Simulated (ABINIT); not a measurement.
## Phonon calculation of YSb (part 1 of 2)

System: YSb (2 atoms in the cell).
Method: Kohn-Sham DFT of a periodic cell, LDA, PseudoDojo NC SR LDA v0.4.1 standard, no spin polarisation (ABINIT 10.8.3).

The structure derives from an entry of the Crystallography Open Database.

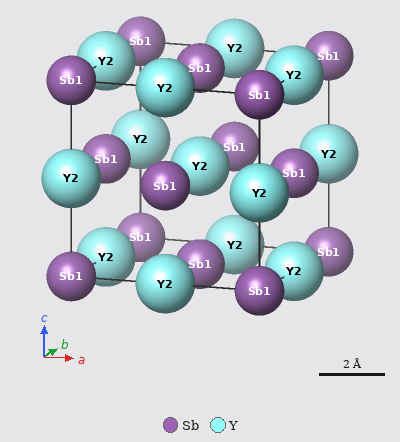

Fig. 1: The structure as given in the input (spheres-only view of the cell 4 times as large as that of the calculation, set on its symmetry axes, seen slightly off an axis; atoms are numbered from 1 in the order of the input). An atom can appear more than once, as a periodic image.

Summary:

```tsv
quantity	value
outcome	converged
space group (tolerance 0.01 Å)	Fm-3m (225)
electrons treated	26
free energy	−3583.3806 eV
Fermi energy	7.058 eV
pressure	−3.77 GPa
largest force (length of the vector)	under 0.001 eV/Å
hardware	4 threads of Arm Neoverse V1, 24 GiB of memory available, shared host
```

Notes:

Points of doubt noted for this run: k mesh coarse for metal response.

The input:
```
ndtset 2

pp_dirpath "./"
pseudos "Sb.upf, Y.upf"

acell 4.3769909755 4.3769909755 4.3769909755 Angstrom
rprim
     0.0000000000     0.7071067812     0.7071067812
     0.7071067812     0.0000000000     0.7071067812
     0.7071067812     0.7071067812     0.0000000000
ntypat 2
znucl 51 39
natom 2
typat 1 2
xred
            0.0            0.0            0.0
            1/2            1/2            1/2

ecut 40.0

ngkpt 4 4 4
nshiftk 4
shiftk
     0.5000000000     0.5000000000     0.5000000000
     0.5000000000     0.0000000000     0.0000000000
     0.0000000000     0.5000000000     0.0000000000
     0.0000000000     0.0000000000     0.5000000000

ixc 7

nband 21
occopt 3
tsmear 0.05 eV

nstep 80

prteig 0
prtebands 0
prtwf 0
prtden 0
prtpot 0

kptopt1 1
tolvrs1 1.0e-15
prtwf1 1
tolwfr1 1.0e-14
nbdbuf1 4
nline1 6

rfphon2 1
rfatpol2 1 2
rfdir2 1 1 1
getwfk2 1
kptopt2 2
nqpt2 1
qpt2 0.0 0.0 0.0
tolvrs2 1.0e-8
```

File mrgddb.in:
```
merged_DDB
YSb
2
runo_DS1_DDB
runo_DS2_DDB
```

File anaddb.abi:
```
ddb_filepath "merged_DDB"
output_file "anaddb.abo"
outdata_prefix "ana"
asr 1
chneut 0
dipdip 0
dieflag 0
enunit 0
eivec 1
nph1l 1
qph1l 0.0 0.0 0.0 1.0
```

Launch command:
```bash
mpirun --bind-to none -np 4 abinit run.abi > log 2>&1
mrgddb < mrgddb.in > mrgddb.log 2>&1
anaddb anaddb.abi > anaddb.log 2>&1
```

The program's output:
```
.Version 10.8.3 of ABINIT
 DATASET    1 : space group Fm -3 m (#225); Bravais cF (face-center cubic)
================================================================================
 Values of the parameters that define the memory need for DATASET  1.
     intxc =       0    ionmov =       0      iscf =       7    lmnmax =       6
     lnmax =       6     mgfft =      48  mpssoang =       3    mqgrid =    3001
     natom =       2  nloc_mem =       1    nspden =       1   nspinor =       1
    nsppol =       1      nsym =      48    n1xccc =    2501    ntypat =       2
    occopt =       3   xclevel =       1
       mpw =        4842          nfft =      110592          nkpt =          10
================================================================================
================================================================================

 DATASET    2 : space group Fm -3 m (#225); Bravais cF (face-center cubic)
================================================================================
 Values of the parameters that define the memory need for DATASET  2 (RF).
     intxc =       0      iscf =       7    lmnmax =       6     lnmax =       6
     mgfft =      48  mpssoang =       3    mqgrid =    3001     natom =       2
  nloc_mem =       1    nspden =       1   nspinor =       1    nsppol =       1
      nsym =      48    n1xccc =    2501    ntypat =       2    occopt =       3
   xclevel =       1
      nfft =      110592          nkpt =         128
================================================================================
================================================================================

--------------------------------------------------------------------------------
------------- Echo of variables that govern the present computation ------------
--------------------------------------------------------------------------------
 -outvars: echo values of preprocessed input variables --------
            acell      8.2713141993E+00  8.2713141993E+00  8.2713141993E+00 Bohr
              amu      1.21753000E+02  8.89058500E+01
             ecut      4.00000000E+01 Hartree
           getwfk1          0
           getwfk2          1
              ixc           7
           jdtset        1    2
                       outvar_i_n : Printing only first  50 k-points.
           kptopt1          1
           kptopt2          2
         kptrlatt        4   -4    4     -4    4    4     -4   -4    4
          kptrlen      4.67896189E+01
            natom           2
            nband1         21
            nband2         21
           nbdbuf1          4
           nbdbuf2          2
           ndtset           2
            ngfft          48      48      48
             nkpt1         10
             nkpt2        128
            nline1          6
            nline2          4
             nqpt1          0
             nqpt2          1
            nstep          80
             nsym          48
           ntypat           2
                       prtocc : prtvol=0, do not print more k-points.
           occopt           3
        optdriver1          0
        optdriver2          1
           prtden           0
        prtebands           0
           prteig           0
            prtwf1          1
            prtwf2          0
           rfphon1          0
           rfphon2          1
            rprim      0.0000000000E+00  7.0710678120E-01  7.0710678120E-01
                       7.0710678120E-01  0.0000000000E+00  7.0710678120E-01
                       7.0710678120E-01  7.0710678120E-01  0.0000000000E+00
           shiftk      5.00000000E-01  5.00000000E-01  5.00000000E-01
          spgroup         225
           tolvrs1     1.00000000E-15
           tolvrs2     1.00000000E-08
           tolwfr1     1.00000000E-14
           tolwfr2     0.00000000E+00
           tsmear      1.83746611E-03 Hartree
            typat      1  2
                       outvars : Printing only first  50 k-points.
           xangst      0.0000000000E+00  0.0000000000E+00  0.0000000000E+00
                       3.0950000000E+00  3.0950000000E+00  3.0950000000E+00
            xcart      0.0000000000E+00  0.0000000000E+00  0.0000000000E+00
                       5.8487023597E+00  5.8487023597E+00  5.8487023597E+00
             xred      0.0000000000E+00  0.0000000000E+00  0.0000000000E+00
                       5.0000000000E-01  5.0000000000E-01  5.0000000000E-01
            znucl       51.00000   39.00000

================================================================================

 chkinp: Checking input parameters for consistency, jdtset=   1.

 chkinp: Checking input parameters for consistency, jdtset=   2.

================================================================================
== DATASET  1 ==================================================================

--- !DatasetInfo
iteration_state: {dtset: 1, }
dimensions: {natom: 2, nkpt: 10, mband: 21, nsppol: 1, nspinor: 1, nspden: 1, mpw: 4842, }
cutoff_energies: {ecut:  40.0, pawecutdg:  -1.0, }
electrons: {nelect:   2.60000000E+01, charge:   0.00000000E+00, occopt:   3.00000000E+00, tsmear:   1.83746611E-03, }
meta: {optdriver: 0, ionmov: 0, optcell: 0, iscf: 7, paral_kgb: 0, }
...

 Exchange-correlation functional for the present dataset will be:
  LDA: Perdew-Wang 92 LSD fit to Ceperley-Alder data - ixc=7
  J.P.Perdew and Y.Wang, PRB 45, 13244 (1992)

 Real(R)+Recip(G) space primitive vectors, cartesian coordinates (Bohr,Bohr^-1):
 R(1)=  0.0000000  5.8487024  5.8487024  G(1)= -0.0854890  0.0854890  0.0854890
 R(2)=  5.8487024  0.0000000  5.8487024  G(2)=  0.0854890 -0.0854890  0.0854890
 R(3)=  5.8487024  5.8487024  0.0000000  G(3)=  0.0854890  0.0854890 -0.0854890
 Unit cell volume ucvol=  4.0013686E+02 bohr^3
 Angles (23,13,12)=  6.00000000E+01  6.00000000E+01  6.00000000E+01 degrees

 getcut: wavevector=  0.0000  0.0000  0.0000  ngfft=  48  48  48
         ecut(hartree)=     40.000   => boxcut(ratio)=   2.03832

--- Pseudopotential description ------------------------------------------------
- pspini: atom type   1  psp file is ./Sb.upf
  51.00000  15.00000  180309                  znucl, zion, pspdat
12 -1012 2 -1 1416                            pspcod,pspxc,lmax,lloc,mmax
     nproj     2     2     2

- pspini: atom type   2  psp file is ./Y.upf
  39.00000  11.00000  180309                  znucl, zion, pspdat
12 -1012 2 -1 1724                            pspcod,pspxc,lmax,lloc,mmax
     nproj     2     2     2

   1.17136633E+03                                ecore*ucvol(ha*bohr**3)
--------------------------------------------------------------------------------

================================================================================

--- !BeginCycle
iteration_state: {dtset: 1, }
solver: {iscf: 7, nstep: 80, nline: 6, wfoptalg: 0, }
tolerances: {tolwfr: 1.00E-14, tolvrs: 1.00E-15, }
...

     iter   Etot(hartree)      deltaE(h)  residm     vres2
 ETOT  1  -131.64627677029    -1.316E+02 4.405E-02 1.081E+02
 ETOT  2  -131.68542782057    -3.915E-02 1.122E-06 1.442E+01
 ETOT  3  -131.68680801335    -1.380E-03 2.120E-05 1.449E-02
 ETOT  4  -131.68680969969    -1.686E-06 3.139E-08 7.827E-04
 ETOT  5  -131.68680983297    -1.333E-07 2.104E-09 1.677E-05
 ETOT  6  -131.68680983416    -1.185E-09 2.763E-11 1.069E-06
 ETOT  7  -131.68680983426    -1.041E-10 2.121E-12 3.639E-08
 ETOT  8  -131.68680983426    -1.847E-12 7.101E-14 1.784E-10
 ETOT  9  -131.68680983425     7.077E-12 8.669E-15 9.804E-12
 ETOT 10  -131.68680983426    -4.206E-12 8.729E-15 8.291E-13
 ETOT 11  -131.68680983426    -2.217E-12 8.796E-15 2.013E-14
 ETOT 12  -131.68680983427    -7.816E-12 8.805E-15 1.443E-16

 At SCF step   12  max residual=  8.81E-15 < tolwfr=  1.00E-14 AND vres2   =  1.44E-16 < tolvrs=  1.00E-15 =>converged.

 Cartesian components of stress tensor (hartree/bohr^3)
  sigma(1 1)=  1.28260647E-04  sigma(3 2)=  0.00000000E+00
  sigma(2 2)=  1.28260647E-04  sigma(3 1)=  0.00000000E+00
  sigma(3 3)=  1.28260647E-04  sigma(2 1)=  0.00000000E+00

--- !ResultsGS
iteration_state: {dtset: 1, }
comment   : Summary of ground state results
lattice_vectors:
- [  0.0000000,   5.8487024,   5.8487024, ]
- [  5.8487024,   0.0000000,   5.8487024, ]
- [  5.8487024,   5.8487024,   0.0000000, ]
lattice_lengths: [   8.27131,    8.27131,    8.27131, ]
lattice_angles: [ 60.000,  60.000,  60.000, ] # degrees, (23, 13, 12)
lattice_volume:   4.0013686E+02
convergence: {deltae: -7.816E-12, res2:  1.443E-16, residm:  8.805E-15, diffor: null, }
etotal    :  -1.31686810E+02
entropy   :   0.00000000E+00
fermie    :   2.59378912E-01
cartesian_stress_tensor: # hartree/bohr^3
- [  1.28260647E-04,   0.00000000E+00,   0.00000000E+00, ]
- [  0.00000000E+00,   1.28260647E-04,   0.00000000E+00, ]
- [  0.00000000E+00,   0.00000000E+00,   1.28260647E-04, ]
pressure_GPa:  -3.7736E+00
xred      :
- [  0.0000E+00,   0.0000E+00,   0.0000E+00, Sb]
- [  5.0000E-01,   5.0000E-01,   5.0000E-01,  Y]
cartesian_forces: # hartree/bohr
- [ -0.00000000E+00,  -0.00000000E+00,  -0.00000000E+00, ]
- [ -0.00000000E+00,  -0.00000000E+00,  -0.00000000E+00, ]
force_length_stats: {min:   0.00000000E+00, max:   0.00000000E+00, mean:   0.00000000E+00, }
...

 Integrated electronic density in atomic spheres:
 ------------------------------------------------
 Atom  Sphere_radius  Integrated_density
    1        2.00000         11.27788571
    2        2.00000          7.45357503
================================================================================

 ----iterations are completed or convergence reached----

 Mean square residual over all n,k,spin=   25.074E-16; max=  88.055E-16
 reduced coordinates (array xred) for    2 atoms
       0.000000000000      0.000000000000      0.000000000000
       0.500000000000      0.500000000000      0.500000000000
 rms dE/dt=  0.0000E+00; max dE/dt=  0.0000E+00; dE/dt below (all hartree)
    1       0.000000000000      0.000000000000      0.000000000000
    2       0.000000000000      0.000000000000      0.000000000000

 cartesian coordinates (angstrom) at end:
    1      0.00000000000000     0.00000000000000     0.00000000000000
    2      3.09500000002725     3.09500000002725     3.09500000002725

 cartesian forces (hartree/bohr) at end:
    1     -0.00000000000000    -0.00000000000000    -0.00000000000000
    2     -0.00000000000000    -0.00000000000000    -0.00000000000000
 frms,max,avg= 0.0000000E+00 0.0000000E+00   0.000E+00  0.000E+00  0.000E+00 h/b

 cartesian forces (eV/Angstrom) at end:
    1     -0.00000000000000    -0.00000000000000    -0.00000000000000
    2     -0.00000000000000    -0.00000000000000    -0.00000000000000
 frms,max,avg= 0.0000000E+00 0.0000000E+00   0.000E+00  0.000E+00  0.000E+00 e/A
 length scales=  8.271314199265  8.271314199265  8.271314199265 bohr
              =  4.376990975500  4.376990975500  4.376990975500 angstroms
 Fermi (or HOMO) energy (hartree) =   0.25938   Average Vxc (hartree)=  -0.37913
 Eigenvalues (hartree) for nkpt=  10  k points:
 kpt#   1, nband= 21, wtk=  0.09375, kpt= -0.1250 -0.2500  0.0000 (reduced coord)
  -1.31492   -0.76896   -0.76881   -0.76758   -0.76751   -0.76751   -0.58119   -0.58009
  -0.57984   -0.08673    0.17895    0.22457    0.23397    0.29229    0.33097    0.34354
   0.37600    0.39996    0.50103    0.54387    0.55550
      occupation numbers for kpt#   1
   2.00000    2.00000    2.00000    2.00000    2.00000    2.00000    2.00000    2.00000
   2.00000    2.00000    2.00000    2.00000    2.00000    0.00000    0.00000    0.00000
   0.00000    0.00000    0.00000    0.00000    0.00000
 prteigrs : prtvol=0 or 1, do not print more k-points.
```
